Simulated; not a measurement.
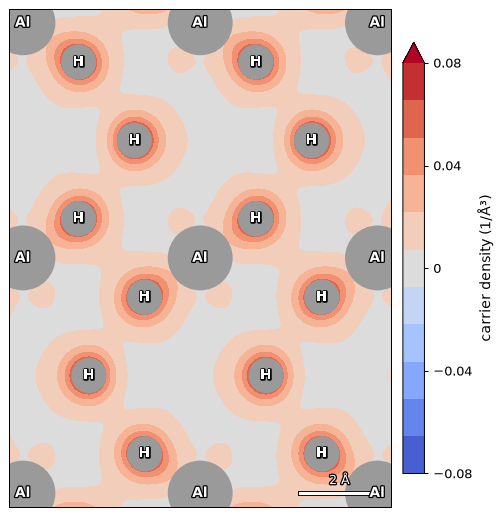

*AlH$_{3}$. Where the hole sits when 0.2 electron is taken from the 8-atom cell of the calculation (uniform compensating background, atoms fixed); the change of density for each carrier, counted positive where the carrier is: a map on the (100) plane of the conventional cell, with grey discs over the atomic cores. Cores are masked to 0.8 Å (Al) and 0.4 Å (H).*

Space group R-3c.

Theory: DFT PBE, scalar-relativistic, plane waves, PAW.

Core electrons are frozen (PAW), so the fields are smoothed inside the atomic spheres.

The calculation's input:

```
crystal:
  lattice:
    - [-2.22465, 3.8532068291, 0.0]
    - [-4.4493, 0.0, 0.0]
    - [-2.22465, 1.2844022764, 3.9345666667]
  atoms:
    - { symbol: Al, position: [0.0, 0.0, 0.0] }
    - { symbol: Al, position: [0.5, 0.5, 0.5] }
    - { symbol: H, position: [0.75, 0.122, 0.75] }
    - { symbol: H, position: [0.378, 0.75, 0.75] }
    - { symbol: H, position: [0.122, 0.378, 0.75] }
    - { symbol: H, position: [0.25, 0.878, 0.25] }
    - { symbol: H, position: [0.622, 0.25, 0.25] }
    - { symbol: H, position: [0.878, 0.622, 0.25] }
total_charge: 0.2
basis:
  ecutwfc: 420
  fft_grid_basis: typed
kpoints:
  mp_grid: { grid: [9, 9, 10] }
hamiltonian:
  xc: pbe
scf:
  occupations: { method: gaussian, width: 0.05 }
output:
  forces: true
  stress: true
  eigenvalues: true
  bader: true
  write_density: true
  volumetric_format: npy
```

Run with:

```sh
dft run input.yaml --threads 2 --pin off --max-ram 4096MiB --backend cpu --events-out ev --progress --plain --runs-dir out
```

The picture shows the conventional cell (a = 4.45 Å, b = 4.45 Å, c = 11.80 Å, α = 90.00°, β = 90.00°, γ = 120.00°).

**Describe the change of density.**

Summed over atomic cells sized by the Bader volumes, the hole divides as H about 95 % and Al little; the most favoured element is H, which fills 85 % of the volume. Over the whole cell, outside the cores, it is densest at the edge of the masked core of H. The counter-flow of charge adds up to under 0.1 e for each carrier. These are shares of the net change, screening included; the states that take the carrier can be more concentrated.

Timing: two timed runs behind this (inputs of 8 atoms) needed 33 s of wall time each, on 2 threads of Arm Neoverse V2. The hosts were shared, and the program was a development build.
